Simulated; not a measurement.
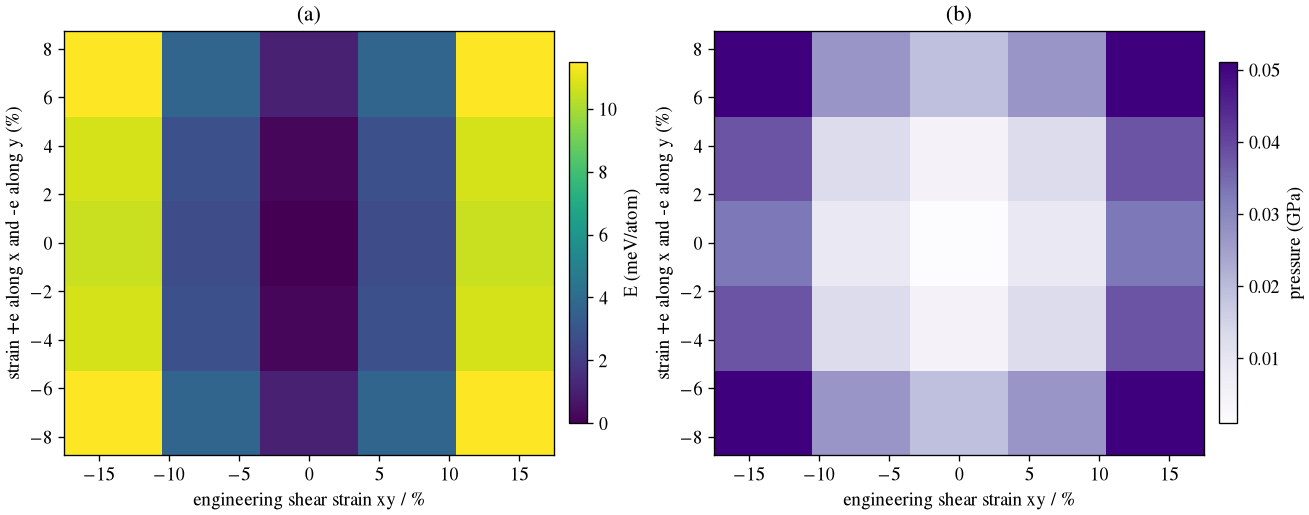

Rb (Im-3m, No. 229; 1 atom in the cell). 
- The energy is mapped over two homogeneous strains (x, y and z along the cube axes).
- Coordinates scanned: (1) engineering shear strain xy; (2) strain +e along x and -e along y.
- Nothing is relaxed (symmetry fixes all fractional coordinates).
- The scan uses a 5 × 5 grid; 9 points were computed and 16 follow by symmetry.
- Points are written as (first, second).
- Energies: meV/atom, counted from the lowest grid point.
- The calculation used DFT PBE, scalar-relativistic, plane waves, PAW. Settings: cutoff 420 eV, k-mesh 12×12×12, gaussian smearing 0.15 eV, no spin polarisation.

Panel (a) is the energy; panel (b) is the computed pressure, in GPa.

The picture shows one coloured cell a grid point.

Question: How does the pressure vary over the map, and what is it at the lowest grid point?

Answer: It runs from 0.00 GPa at (0 %, 0.0 %) to 0.05 GPa at (−14 %, −7.0 %). At the lowest grid point, (0 %, 0.0 %), it is 0.00 GPa.

| second ↓, first → | −14 | −7 | 0 | 7 | 14 |
| --- | --- | --- | --- | --- | --- |
| 7.0 | 0.05 | 0.03 | 0.02 | 0.03 | 0.05 |
| 3.5 | 0.04 | 0.01 | 0.01 | 0.01 | 0.04 |
| 0.0 | 0.03 | 0.01 | 0.00 | 0.01 | 0.03 |
| −3.5 | 0.04 | 0.01 | 0.01 | 0.01 | 0.04 |
| −7.0 | 0.05 | 0.03 | 0.02 | 0.03 | 0.05 |

Run time: the run behind this took 5.1 min of wall time on one thread of Intel Xeon Platinum 8488C (Sapphire Rapids). Command: `dft run input.yaml --threads 1 --pin off --max-ram 2048MiB --backend cpu --events-out ev --progress --plain --runs-dir out`. The host was shared with other jobs. The program was a development build.
